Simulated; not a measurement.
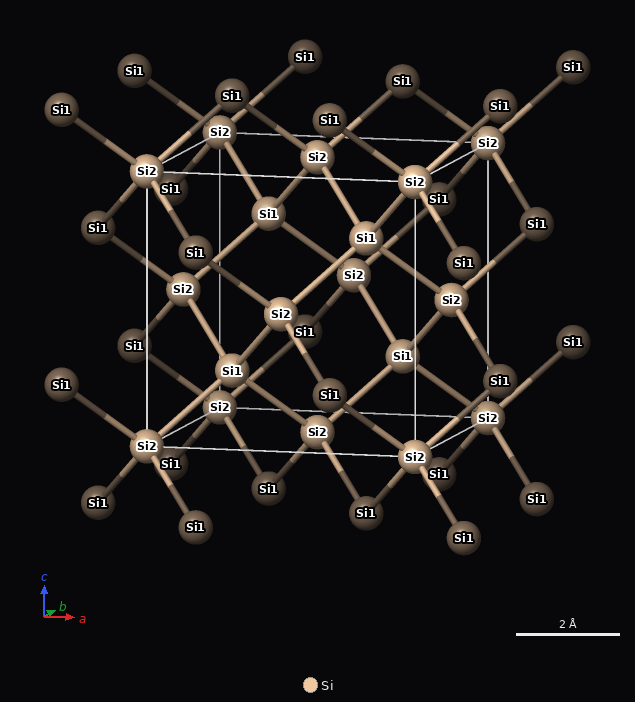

Figure 1. The input geometry of the first run (ball-and-stick view of the cell 4 times as large as that of the calculation, set on its symmetry axes, seen slightly off an axis; neighbours outside the cell are drawn fainter; atoms are numbered from 1 in the order of the input). Near neighbours in the crystal (not all of them lie inside the picture): Si has 4 Si at 2.35 Å.

**Si: a changed input and its effect**

System: Si (Fd-3m, 2 atoms in the cell).
Method of the first run: DFT PBEsol, scalar-relativistic, plane waves, PAW, no spin polarisation.

The structure derives from a Materials Project entry. Text and figures count atoms from 1; the logs count them from 0 in places.

### Input, the first run
```yaml
crystal:
  lattice:
    - [0.0, 2.7169170805, 2.7169170805]
    - [2.7169170805, 0.0, 2.7169170805]
    - [2.7169170805, 2.7169170805, 0.0]
  atoms:
    - { symbol: Si, position: [0.25, 0.25, 0.25] }
    - { symbol: Si, position: [0.0, 0.0, 0.0] }
basis:
  ecutwfc: 420
  xc_grid: 2
kpoints:
  mp_grid: { grid: [12, 12, 12] }
  band_path: { path: [VBM, CBM], npoints: 2 }
hamiltonian:
  xc: pbesol
scf:
  occupations: { method: gaussian, width: 0.02 }
output:
  forces: true
  stress: true
  eigenvalues: true
```

Command:
```bash
dft run input.yaml --threads 4 --pin off --max-ram 6144MiB --backend cpu --events-out ev --progress --plain --runs-dir out
```

Hardware: 4 threads of Arm Neoverse V2, 24 GiB of memory available, shared host.

### Output, shortened to warnings, some set-up lines, iterations and results (the first run)
```
Basis set: ecut = 420 eV, 749 PW (Γ), exchange–correlation on 54×54×54 points (8 copies of the dense FFT grid, shifted against one another)
Symmetry: 48 space group operations
k-points: 72 of 1728
Initial density: superposition of atomic densities (neutral atoms: chi_scale 0, normalization atom), corrected by the library's trained network
[...]
SCF iter   1: F=—  HF=-1242.985440 eV  |F-HF|=—  |Δ(HF+E_count)|=         —  Δρ=2.92e-3  dr2=3.84e-3  ethr=1.77e-3  ⟨swp⟩=6.2  Hψ=5222  notcnv=0
SCF iter   2: F=—  HF=-1242.984978 eV  |F-HF|=—  |Δ(HF+E_count)|=   4.62e-4  Δρ=1.11e-3  dr2=4.66e-4  ethr=4.80e-5  ⟨swp⟩=2.5  Hψ=1440  notcnv=0
SCF iter   3: F=—  HF=-1242.984957 eV  |F-HF|=—  |Δ(HF+E_count)|=   2.12e-5  Δρ=1.78e-4  dr2=7.68e-6  ethr=5.82e-6  ⟨swp⟩=2.0  Hψ=864  notcnv=0
SCF iter   4: F=—  HF=-1242.984967 eV  |F-HF|=—  |Δ(HF+E_count)|=   9.76e-6  Δρ=1.66e-5  dr2=8.09e-8  ethr=9.60e-8  ⟨swp⟩=2.0  Hψ=814  notcnv=0
SCF iter   5: F=-1242.984967 eV  HF=-1242.984967 eV  |F-HF|=7.51e-10  |Δ(HF+E_count)|=   1.08e-8  Δρ=4.36e-6  dr2=4.12e-9  ethr=1.01e-9  ⟨swp⟩=2.0  Hψ=801  notcnv=0
SCF iter   6: F=-1242.984967 eV  HF=-1242.984967 eV  |F-HF|=1.96e-11  |Δ(HF+E_count)|=   1.13e-9  Δρ=4.48e-7  dr2=5.45e-11  ethr=5.15e-11  ⟨swp⟩=1.5  Hψ=1767  notcnv=0
SCF 1 converged in 6 iterations: F = -1242.984967 eV  dr2 = 5.45e-11
NSCF: frozen V_eff on 16 k-points
NSCF: frozen V_eff on 16 k-points
NSCF: frozen V_eff on 16 k-points
NSCF: frozen V_eff on 13 k-points
NSCF: frozen V_eff on 3 k-points
NSCF: frozen V_eff on 13 k-points
NSCF: frozen V_eff on 11 k-points
NSCF: frozen V_eff on 7 k-points
NSCF: frozen V_eff on 10 k-points
NSCF: frozen V_eff on 9 k-points
NSCF: frozen V_eff on 2 k-points
NSCF: frozen V_eff on 11 k-points
NSCF: frozen V_eff on 4 k-points
NSCF: frozen V_eff on 6 k-points
NSCF: frozen V_eff on 4 k-points
NSCF: frozen V_eff on 6 k-points
NSCF: frozen V_eff on 4 k-points
NSCF: frozen V_eff on 4 k-points
NSCF: frozen V_eff on 2 k-points
NSCF: frozen V_eff on 3 k-points
SCF converged after 6 iterations
Free energy (F): -1242.984967 eV
Harris-Foulkes:  -1242.984967 eV  (|F-HF|=1.96e-11)
Internal energy: -1242.984967 eV  (E = F + TS)
E sigma→0 (E₀):  -1242.984967 eV
Fermi energy:    6.395389 eV
--- Per-component energies (eV) ---
  E_band       = 8.664287
  E_kinetic    = 80.517976
  E_local      = -54.707300  (includes V_loc(G=0)·N_el)
  E_nonlocal   = 52.106389
  E_hartree    = 14.650256
  E_xc         = -109.326684
  E_vxc        = -93.620007  (∫ρ·V_xc dr)
  E_paw        = -997.888739  (= ΣΔE_a)
  E_vpaw       = -4.933330  (= ΣTr[D̂ρ^β])
  E_aug_tail   = 0.000012  (compensation charges beyond the density's cutoff)
  E_ewald      = -228.399998
  E_core_change = 0.063121  (= ΣΔE_core)
  E_smearing   = -0.000000  (= −TS)
  E_closure    = 0.000000  (closes the sum)
  Σ components = -1242.984967   (vs F -1242.984967, Δ=0.00e0)
--- Forces (eV/Å), atoms counted from 1 ---
  atom   1  Si     0.00000000     0.00000000    -0.00000000
  atom   2  Si    -0.00000000     0.00000000    -0.00000000
  max |Σ_I F_I| component: 4.16e-17 eV/Å
--- Stress (GPa, compression-positive) ---
       -0.008926       0.000000      -0.000000
        0.000000      -0.008926       0.000000
       -0.000000      -0.000000      -0.008926
  P = ⅓ Tr σ = -0.0089 GPa (-0.089 kbar)
```

The input of the second run differs as follows (lines with − go, lines with + come):
```diff
-  xc_grid: 2
+  xc_grid: 4
-  mp_grid: { grid: [12, 12, 12] }
-  band_path: { path: [VBM, CBM], npoints: 2 }
+  mp_grid: { grid: [8, 8, 8] }
```

What does this change do to the results?

The free energy of the second run is 2.1 meV per atom higher, the joint effect of these numerical settings. The gap on the mesh goes from 0.46 to 0.51 eV. The number of SCF iterations is the same. The irreducible k-points go from 72 to 29.

### Output, shortened to warnings, some set-up lines, iterations and results (the second run)
```
Basis set: ecut = 420 eV, 749 PW (Γ), exchange–correlation on 108×108×108 points (64 copies of the dense FFT grid, shifted against one another)
Symmetry: 48 space group operations
k-points: 29 of 512
Initial density: superposition of atomic densities (neutral atoms: chi_scale 0, normalization atom), corrected by the library's trained network
[...]
SCF iter   1: F=—  HF=-1242.981241 eV  |F-HF|=—  |Δ(HF+E_count)|=         —  Δρ=2.82e-3  dr2=3.55e-3  ethr=1.77e-3  ⟨swp⟩=6.3  Hψ=2099  notcnv=0
SCF iter   2: F=—  HF=-1242.980857 eV  |F-HF|=—  |Δ(HF+E_count)|=   3.84e-4  Δρ=1.07e-3  dr2=4.27e-4  ethr=4.44e-5  ⟨swp⟩=2.6  Hψ=587  notcnv=0
SCF iter   3: F=—  HF=-1242.980840 eV  |F-HF|=—  |Δ(HF+E_count)|=   1.79e-5  Δρ=1.76e-4  dr2=7.52e-6  ethr=5.34e-6  ⟨swp⟩=2.0  Hψ=348  notcnv=0
SCF iter   4: F=—  HF=-1242.980843 eV  |F-HF|=—  |Δ(HF+E_count)|=   2.95e-6  Δρ=1.68e-5  dr2=8.57e-8  ethr=9.40e-8  ⟨swp⟩=2.0  Hψ=329  notcnv=0
SCF iter   5: F=-1242.980843 eV  HF=-1242.980843 eV  |F-HF|=4.66e-10  |Δ(HF+E_count)|=   1.48e-8  Δρ=4.63e-6  dr2=4.77e-9  ethr=1.07e-9  ⟨swp⟩=1.9  Hψ=322  notcnv=0
SCF iter   6: F=-1242.980843 eV  HF=-1242.980843 eV  |F-HF|=1.86e-11  |Δ(HF+E_count)|=  8.77e-10  Δρ=4.65e-7  dr2=5.69e-11  ethr=5.96e-11  ⟨swp⟩=1.5  Hψ=715  notcnv=0
SCF 1 converged in 6 iterations: F = -1242.980843 eV  dr2 = 5.69e-11
SCF converged after 6 iterations
Free energy (F): -1242.980843 eV
Harris-Foulkes:  -1242.980843 eV  (|F-HF|=1.86e-11)
Internal energy: -1242.980843 eV  (E = F + TS)
E sigma→0 (E₀):  -1242.980843 eV
Fermi energy:    6.420052 eV
--- Per-component energies (eV) ---
  E_band       = 8.680301
  E_kinetic    = 80.539820
  E_local      = -54.725404  (includes V_loc(G=0)·N_el)
  E_nonlocal   = 52.099464
  E_hartree    = 14.663434
  E_xc         = -109.326814
  E_vxc        = -93.621443  (∫ρ·V_xc dr)
  E_paw        = -997.894477  (= ΣΔE_a)
  E_vpaw       = -4.939052  (= ΣTr[D̂ρ^β])
  E_aug_tail   = 0.000012  (compensation charges beyond the density's cutoff)
  E_ewald      = -228.399998
  E_core_change = 0.063121  (= ΣΔE_core)
  E_smearing   = -0.000000  (= −TS)
  E_closure    = 0.000000  (closes the sum)
  Σ components = -1242.980843   (vs F -1242.980843, Δ=0.00e0)
--- Forces (eV/Å), atoms counted from 1 ---
  atom   1  Si    -0.00000000     0.00000000    -0.00000000
  atom   2  Si    -0.00000000    -0.00000000    -0.00000000
  max |Σ_I F_I| component: 1.02e-16 eV/Å
--- Stress (GPa, compression-positive) ---
       -0.000961       0.000000       0.000000
        0.000000      -0.000961      -0.000000
       -0.000000      -0.000000      -0.000961
  P = ⅓ Tr σ = -0.0010 GPa (-0.010 kbar)
```

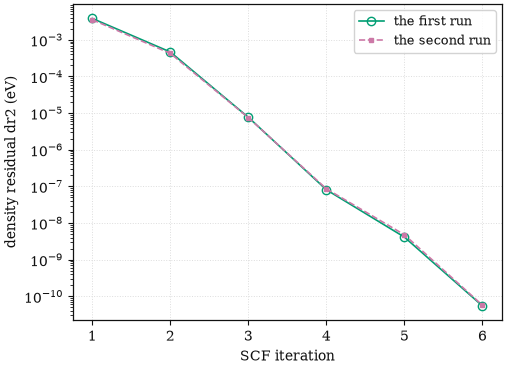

Figure 2. Convergence of the two runs: density residual dr2 against the SCF iteration. The first run takes 6 iterations in all, and the second run takes 6.

### The two runs side by side

```tsv
quantity	the first run	the second run
outcome	converged	converged
free energy per atom (eV)	−621.4925	−621.4904
gap on the mesh (eV)	0.46	0.51
pressure (GPa)	−0.01	0.00
largest force (eV/Å)	0.000	0.000
SCF iterations	6	6
irreducible k-points	72	29
plane waves at Γ	749	749
```
